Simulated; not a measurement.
Nudged elastic band of Sn₄S₈F (charge −1) (part 2 of 2)

Continued. System: Sn₄S₈F (defect cell, 13 atoms in the cell, total charge −1). Method: DFT PBE, scalar-relativistic, plane waves, PAW, no spin polarisation; cutoff 420 eV, 2×2×2 k-mesh, Gaussian smearing of 0.02 eV. The structure derives from a Materials Project entry. It belongs to a series of runs on one base structure; here: climbing-image band for the jump of F by 2.66 A.

Geometry of the input (Å; fractional positions):
```
0.0000  0.0000  6.8277
-3.7031  6.4140  0.0000
-3.7031  -6.4140  0.0000
Sn -0.0076  0.0004  0.5021
Sn 0.0053  0.4996  0.5004
Sn -0.0076  0.0004  -0.0003
Sn -0.0076  0.4980  -0.0004
S  0.2165  0.1566  0.3290
S  0.2165  0.6711  0.3290
S  0.2065  0.1662  0.8337
S  0.2164  0.6709  0.8431
S  0.7763  0.8329  0.1670
S  0.7866  0.3382  0.1776
S  0.7865  0.8226  0.6619
S  0.7865  0.3382  0.6619
F  0.6162  0.1666  0.8344
```

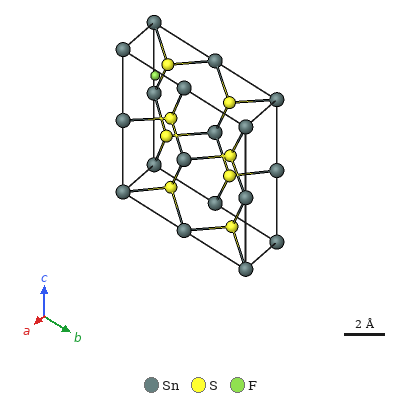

*The starting structure (ball-and-stick view of the cell of the calculation, seen slightly off an axis).*

```
SCF converged after 6 iterations
Free energy (F): -32118.078947 eV
Harris-Foulkes:  -32118.078947 eV  (|F-HF|=7.28e-9)
Internal energy: -32118.078868 eV  (E = F + TS)
E sigma→0 (E₀):  -32118.078907 eV
Entropy (-TS):   -0.000079 eV (-0.006 meV/atom)
Fermi energy:    5.716422 eV
--- Per-component energies (eV) ---
  E_band       = -677.542748
  E_kinetic    = 1815.027802
  E_local      = -8420.082573  (includes V_loc(G=0)·N_el)
  E_nonlocal   = 181.739843
  E_hartree    = 4246.376806
  E_xc         = -2386.376880
  E_vxc        = -1186.779931  (∫ρ·V_xc dr)
  E_paw        = -21569.978113  (= ΣΔE_a)
  E_vpaw       = -1560.202839  (= ΣTr[D̂ρ^β])
  E_aug_tail   = 0.002044  (compensation charges beyond the density's cutoff)
  E_ewald      = -5984.787797
  E_smearing   = -0.000079  (= −TS)
  E_closure    = -0.000000  (closes the sum)
  E_deformation_potential = -11.423066  (in the stress; not in F)
  Σ components = -32118.078947   (vs F -32118.078947, Δ=0.00e0)
--- Forces (eV/Å), atoms counted from 1 ---
  atom   1  Sn    -0.00060385    -0.00114202    -0.00006814
  atom   2  Sn    -0.00719084     0.00445263     0.01050384
  atom   3  Sn     0.00061906     0.00096892     0.00009387
  atom   4  Sn     0.00726459    -0.00389983    -0.00988398
  atom   5  S      0.00232261    -0.00149861    -0.00195562
  atom   6  S      0.00370987    -0.00236831    -0.00014330
  atom   7  S      0.00072278     0.00072882     0.00003365
  atom   8  S      0.00408097    -0.00206189    -0.00048227
  atom   9  S     -0.00280436     0.00144035     0.00175921
  atom  10  S     -0.00345823     0.00309042     0.00050857
  atom  11  S      0.00027631     0.00089040    -0.00070166
  atom  12  S     -0.00428600     0.00135453     0.00018367
  atom  13  F     -0.00064423    -0.00194006     0.00018175
  max |Σ_I F_I| component: 2.96e-5 eV/Å
--- Band table (eV; the first three rows and the last of 8) ---
  k-point 0: bands = ["-16.5694", "-16.5487", "-16.5116", "-16.5066", "-16.4931", "-16.4761", "-16.4604", "-16.4592", "-16.4553", "-16.4490", "-16.2505", "-16.2489", "-16.2131", "-16.2000", "-16.1913", "-16.1730", "-16.1563", "-16.1550", "-16.1537", "-16.1456", "-14.8955", "-8.8650", "-7.3130", "-7.1891", "-7.0387", "-6.9696", "-6.7785", "-6.5375", "-6.4468", "-2.3954", "-2.2213", "-2.1105", "-0.5566", "0.0613", "0.2085", "0.2524", "1.7993", "2.1401", "2.1910", "2.2012", "2.4270", "2.5099", "2.5809", "3.3575", "3.4575", "3.8364", "4.0425", "4.0695", "4.0853", "4.0991", "4.1714", "4.2191", "4.2970", "4.3738", "4.4359", "5.2856", "5.9444", "5.9456", "6.4875", "6.6063", "8.1407", "8.9215", "9.0855", "9.1410", "9.5843", "9.9969", "10.4942", "10.7059", "10.8111"]
  k-point 1: bands = ["-16.5388", "-16.5341", "-16.5237", "-16.5206", "-16.4795", "-16.4753", "-16.4658", "-16.4636", "-16.4566", "-16.4559", "-16.2310", "-16.2303", "-16.2272", "-16.2259", "-16.1771", "-16.1768", "-16.1655", "-16.1652", "-16.1534", "-16.1530", "-14.8954", "-8.2674", "-8.2036", "-7.3177", "-7.2069", "-6.7891", "-6.7533", "-6.4447", "-6.4127", "-2.1400", "-2.1026", "-1.0137", "-0.8686", "0.5223", "0.7023", "1.0119", "1.2899", "1.4120", "1.4253", "2.1832", "2.2606", "2.4552", "2.6967", "2.7369", "2.8523", "2.8937", "3.0094", "3.3974", "3.6555", "4.0646", "4.0761", "4.2262", "4.2759", "4.3053", "4.4571", "5.6753", "6.8564", "6.8735", "6.9831", "7.2613", "9.0091", "9.1528", "10.3001", "10.4225", "10.5059", "10.6115", "10.6947", "10.7423", "10.9889"]
  k-point 2: bands = ["-16.5629", "-16.5448", "-16.5056", "-16.5050", "-16.4917", "-16.4732", "-16.4565", "-16.4557", "-16.4529", "-16.4489", "-16.2567", "-16.2553", "-16.2189", "-16.2015", "-16.1930", "-16.1771", "-16.1572", "-16.1567", "-16.1567", "-16.1496", "-14.8954", "-8.2747", "-8.2128", "-7.2952", "-7.1015", "-6.8001", "-6.6906", "-6.6672", "-6.3965", "-2.0569", "-1.8751", "-1.0809", "-1.0682", "0.6653", "0.7303", "1.1681", "1.2022", "1.3622", "1.4572", "1.6119", "2.2190", "2.3855", "2.6286", "2.6979", "2.9822", "3.0080", "3.1338", "3.4973", "3.6935", "4.0405", "4.1069", "4.1446", "4.3178", "4.4140", "4.4676", "5.5091", "6.9140", "7.0125", "7.0475", "7.2531", "9.0600", "9.2372", "10.5064", "10.5071", "10.5301", "10.5939", "10.6287", "10.6371", "10.8945"]
  k-point 7: bands = ["-16.5392", "-16.5341", "-16.5236", "-16.5206", "-16.4794", "-16.4753", "-16.4659", "-16.4636", "-16.4565", "-16.4559", "-16.2311", "-16.2303", "-16.2272", "-16.2259", "-16.1771", "-16.1768", "-16.1655", "-16.1652", "-16.1534", "-16.1530", "-14.8939", "-8.2495", "-8.2366", "-7.2441", "-7.2220", "-6.8413", "-6.7199", "-6.4746", "-6.4335", "-2.1386", "-2.0630", "-1.0092", "-0.8804", "0.5736", "0.6658", "0.9646", "1.3360", "1.3503", "1.5427", "1.9936", "2.1210", "2.1864", "2.7202", "2.9389", "2.9612", "3.2203", "3.4329", "3.5671", "3.5738", "3.8277", "4.0665", "4.1460", "4.1589", "4.2653", "4.4014", "5.6059", "6.7608", "6.9039", "7.1232", "7.2392", "9.3134", "9.3497", "9.8015", "9.8485", "10.4735", "10.5507", "10.6877", "10.7178", "10.9119"]
this run last wrote the band of iteration 5 to [file]
--- NEB band (7 images, 5 band iterations, 239 SCF iterations) ---
  forward barrier  = 0.201265 eV
  backward barrier = 0.201265 eV
  lagrangian_above_aufbau_ev (what the smearing adds, to first order; not taken off the barriers): saddle image -0.000008 eV, end points -0.000000 and -0.000000 eV
  climbing image's point = of an order that was not read
  energies are F+E_penalty+E_count in eV, relative to image 0
  image     s (Å)  Δ vs image 0  max|band force component| (eV/Å)
      0    0.0000      0.000000                                 —
      1    0.4884      0.021211                          2.527e-2
      2    0.9767      0.077707                          3.724e-2
  *   3    1.4650      0.201265                          1.051e-2
      4    1.9515      0.078453                          3.637e-2
      5    2.4380      0.021392                          2.474e-2
      6    2.9246      0.000000                                 —
  climbing-image geometry (image 3):
  cell:  # Å, volume = 324.3398 Å³
    - [0.0, 0.0, 6.8276762003]
    - [-3.7031249136, 6.4140004972, 0.0]
    - [-3.7031249136, -6.4140004972, 0.0]
  atoms:
    - { symbol: Sn, position: [1.7373134691670013e-5, 2.879028121671734e-5, 0.5036987053778013] }
    - { symbol: Sn, position: [0.011328447047549317, 0.5010798307378533, 0.5011194981221846] }
    - { symbol: Sn, position: [3.765707678452352e-6, 2.8060564868476103e-5, -0.0024797317068924844] }
    - { symbol: Sn, position: [-0.011381921997838766, 0.4989536896565115, 5.5819397960010786e-5] }
    - { symbol: S, position: [0.21832646464295066, 0.1662464952546604, 0.3337221725263562] }
    - { symbol: S, position: [0.220059880876033, 0.6738543909060007, 0.3294165531721741] }
    - { symbol: S, position: [0.21231830767434598, 0.18538134843124365, 0.8432799799258204] }
    - { symbol: S, position: [0.22002813249961437, 0.6738414791040587, 0.8455892638931389] }
    - { symbol: S, position: [0.7816831014843896, 0.833778349113784, 0.16749135849126806] }
    - { symbol: S, position: [0.7799447946023221, 0.3261982224089061, 0.17182033395292157] }
    - { symbol: S, position: [0.7877108263307699, 0.814729568885329, 0.6579462430089554] }
    - { symbol: S, position: [0.7799209794606297, 0.32617845925165745, 0.655523838034192] }
    - { symbol: F, position: [0.5000398485368645, 0.00023676995390981004, 0.7514219091541201] }
```

The last band as extended XYZ (Å, eV, eV/Å):
```
13
Lattice="0.0000 0.0000 6.8277 -3.7031 6.4140 0.0000 -3.7031 -6.4140 0.0000" Properties=species:S:1:pos:R:3:forces:R:3 image=0 energy=-32118.28021
Sn   -1.8610   -3.2177   -0.0520    0.0015   0.0005  -0.0004
Sn   -3.7031   -0.0051    0.0359    0.0002  -0.0009  -0.0016
Sn   -0.0002    0.0048   -0.0516    0.0011   0.0021   0.0007
Sn   -1.8427    3.1963   -0.0516    0.0012   0.0004   0.0004
S    -1.7982   -1.1057    1.4779    0.0013   0.0019  -0.0006
S    -3.7034    2.1945    1.4779    0.0006   0.0005   0.0000
S    -3.7030   -4.2811    1.4097   -0.0012  -0.0022  -0.0006
S    -5.6063   -1.1044    1.4778   -0.0053  -0.0013  -0.0006
S    -3.7027    4.2708    5.3006   -0.0020  -0.0007   0.0035
S    -1.9101    1.0300    5.3704    0.0020  -0.0001   0.0006
S    -5.4973    1.0303    5.3701   -0.0002  -0.0014  -0.0004
S    -3.7035   -2.0767    5.3701   -0.0001   0.0006  -0.0015
F    -3.7069   -4.2834    4.2075    0.0009   0.0006   0.0005
13
Lattice="0.0000 0.0000 6.8277 -3.7031 6.4140 0.0000 -3.7031 -6.4140 0.0000" Properties=species:S:1:pos:R:3:forces:R:3 image=1 energy=-32118.25900
Sn   -1.8613   -3.2197   -0.0601    0.0149  -0.0044   0.0010
Sn   -3.7240    0.0065    0.0462    0.0007  -0.0006  -0.0035
Sn    0.0013    0.0066   -0.0602    0.0109  -0.0111   0.0014
Sn   -1.8528    3.2022   -0.0618    0.0099  -0.0059   0.0243
S    -1.8618   -1.0686    1.4534    0.0029  -0.0017  -0.0117
S    -3.7099    2.2496    1.4869    0.0034  -0.0052  -0.0037
S    -3.7252   -4.2687    1.3969    0.0114  -0.0068  -0.0124
S    -5.6596   -1.1272    1.4868    0.0062  -0.0003  -0.0035
S    -3.7108    4.2747    5.2904   -0.0091   0.0056   0.0015
S    -1.8786    1.0386    5.3496   -0.0041   0.0115  -0.0065
S    -5.4642    1.0111    5.3508   -0.0065   0.0040   0.0050
S    -3.6951   -2.1078    5.3495   -0.0120  -0.0021  -0.0061
F    -3.2978   -4.5162    4.1083   -0.0288   0.0170   0.0141
13
Lattice="0.0000 0.0000 6.8277 -3.7031 6.4140 0.0000 -3.7031 -6.4140 0.0000" Properties=species:S:1:pos:R:3:forces:R:3 image=2 energy=-32118.20251
Sn   -1.8654   -3.2237   -0.0445    0.0251   0.0001  -0.0250
Sn   -3.7331    0.0123    0.0795   -0.0098   0.0060  -0.0019
Sn    0.0031    0.0126   -0.0446    0.0124  -0.0224  -0.0246
Sn   -1.8636    3.2088   -0.0660   -0.0061   0.0036   0.0350
S    -1.8797   -1.0579    1.4628    0.0099  -0.0056  -0.0459
S    -3.7224    2.2768    1.5074    0.0162   0.0174  -0.0128
S    -3.7580   -4.2493    1.4019    0.0647  -0.0371  -0.0455
S    -5.6890   -1.1294    1.5072   -0.0068  -0.0227  -0.0126
S    -3.7237    4.2824    5.3032   -0.0175   0.0103  -0.0204
S    -1.8403    1.0491    5.3358    0.0199   0.0452  -0.0132
S    -5.4366    0.9953    5.3147    0.0257  -0.0152  -0.0214
S    -3.6845   -2.1456    5.3356   -0.0291  -0.0407  -0.0131
F    -2.9479   -4.7219    3.8375   -0.1045   0.0609   0.2016
13
Lattice="0.0000 0.0000 6.8277 -3.7031 6.4140 0.0000 -3.7031 -6.4140 0.0000" Properties=species:S:1:pos:R:3:forces:R:3 image=3 energy=-32118.07895
Sn   -1.8654   -3.2305    0.0001   -0.0006  -0.0011  -0.0001
Sn   -3.7113   -0.0003    0.0773   -0.0072   0.0045   0.0105
Sn    0.0091    0.0161    0.0000    0.0006   0.0010   0.0001
Sn   -1.8479    3.1999   -0.0777    0.0073  -0.0039  -0.0099
S    -1.8514   -1.0742    1.4907    0.0023  -0.0015  -0.0020
S    -3.7152    2.2092    1.5025    0.0037  -0.0024  -0.0001
S    -3.8093   -4.2198    1.4496    0.0007   0.0007   0.0000
S    -5.6266   -1.1016    1.5023    0.0041  -0.0021  -0.0005
S    -3.7078    4.2736    5.3371   -0.0028   0.0014   0.0018
S    -1.8442    0.9902    5.3252   -0.0035   0.0031   0.0005
S    -5.4535    1.0056    5.3782    0.0003   0.0009  -0.0007
S    -3.6354   -2.1124    5.3250   -0.0043   0.0014   0.0002
F    -2.7835   -4.8181    3.4141   -0.0006  -0.0019   0.0002
13
Lattice="0.0000 0.0000 6.8277 -3.7031 6.4140 0.0000 -3.7031 -6.4140 0.0000" Properties=species:S:1:pos:R:3:forces:R:3 image=4 energy=-32118.20176
Sn   -1.8593   -3.2272    0.0446   -0.0133   0.0221   0.0243
Sn   -3.6957   -0.0093    0.0656    0.0056  -0.0031  -0.0341
Sn    0.0092    0.0092    0.0444   -0.0262   0.0003   0.0244
Sn   -1.8262    3.1875   -0.0800    0.0101  -0.0053   0.0025
S    -1.8359   -1.0832    1.5242    0.0175  -0.0103   0.0208
S    -3.7194    2.1504    1.4920   -0.0201  -0.0454   0.0130
S    -3.8265   -4.2102    1.5129   -0.0254   0.0143   0.0220
S    -5.5779   -1.0689    1.4917    0.0297   0.0396   0.0129
S    -3.6799    4.2575    5.3647   -0.0094   0.0056   0.0460
S    -1.8370    0.9229    5.3202   -0.0162  -0.0178   0.0127
S    -5.5043    1.0351    5.4255   -0.0641   0.0373   0.0463
S    -3.5735   -2.0851    5.3201    0.0071   0.0225   0.0127
F    -2.6173   -4.9126    2.9925    0.1047  -0.0599  -0.2038
13
Lattice="0.0000 0.0000 6.8277 -3.7031 6.4140 0.0000 -3.7031 -6.4140 0.0000" Properties=species:S:1:pos:R:3:forces:R:3 image=5 energy=-32118.25882
Sn   -1.8578   -3.2216    0.0603   -0.0113   0.0111  -0.0017
Sn   -3.7066   -0.0033    0.0613   -0.0101   0.0058  -0.0238
Sn    0.0049    0.0048    0.0602   -0.0154   0.0041  -0.0016
Sn   -1.8354    3.1924   -0.0466   -0.0008   0.0004   0.0040
S    -1.8489   -1.0759    1.5371    0.0095  -0.0054  -0.0012
S    -3.6815    2.1600    1.4782    0.0043  -0.0114   0.0059
S    -3.7990   -4.2260    1.4773    0.0065  -0.0037  -0.0050
S    -5.5676   -1.1068    1.4781    0.0121   0.0021   0.0061
S    -3.6974    4.2674    5.3744   -0.0028   0.0016   0.0117
S    -1.8495    0.9488    5.3405   -0.0034   0.0049   0.0036
S    -5.5374    1.0538    5.4307   -0.0117   0.0067   0.0125
S    -3.6025   -2.0877    5.3405   -0.0062   0.0002   0.0037
F    -2.2665   -5.1115    2.7207    0.0291  -0.0163  -0.0141
13
Lattice="0.0000 0.0000 6.8277 -3.7031 6.4140 0.0000 -3.7031 -6.4140 0.0000" Properties=species:S:1:pos:R:3:forces:R:3 image=6 energy=-32118.28021
Sn   -1.8563   -3.2200    0.0516    0.0010  -0.0008  -0.0004
Sn   -3.7171    0.0028    0.0520    0.0012  -0.0011   0.0004
Sn    0.0040    0.0026    0.0516    0.0024   0.0002  -0.0007
Sn   -1.8559    3.2044   -0.0359   -0.0006  -0.0006   0.0016
S    -1.8558   -1.0720    1.5271   -0.0016   0.0014  -0.0035
S    -3.6502    2.1689    1.4575    0.0005   0.0004   0.0015
S    -3.7662   -4.2448    1.4573    0.0009  -0.0018  -0.0006
S    -5.5595   -1.1381    1.4576   -0.0013  -0.0005   0.0004
S    -3.7596    4.3030    5.3498   -0.0038   0.0039   0.0005
S    -1.8567    1.0044    5.3498    0.0023  -0.0002   0.0006
S    -5.5591    1.0663    5.4180   -0.0025  -0.0001   0.0006
S    -3.6543   -2.1095    5.3498    0.0007  -0.0003   0.0000
F    -1.8599   -5.3454    2.6202    0.0010  -0.0006  -0.0005
```

Time and hardware: a run of the PBE path search behind this (13 atoms in its input) took 86 s on 4 threads of Arm Neoverse V2, with a peak memory of 1.6 GiB. The command was `dft run input.yaml --threads 4 --pin off --max-ram 8192MiB --backend cpu --events-out ev --progress --plain --runs-dir out`. The host was shared, so the time is rough. The program was a development build.
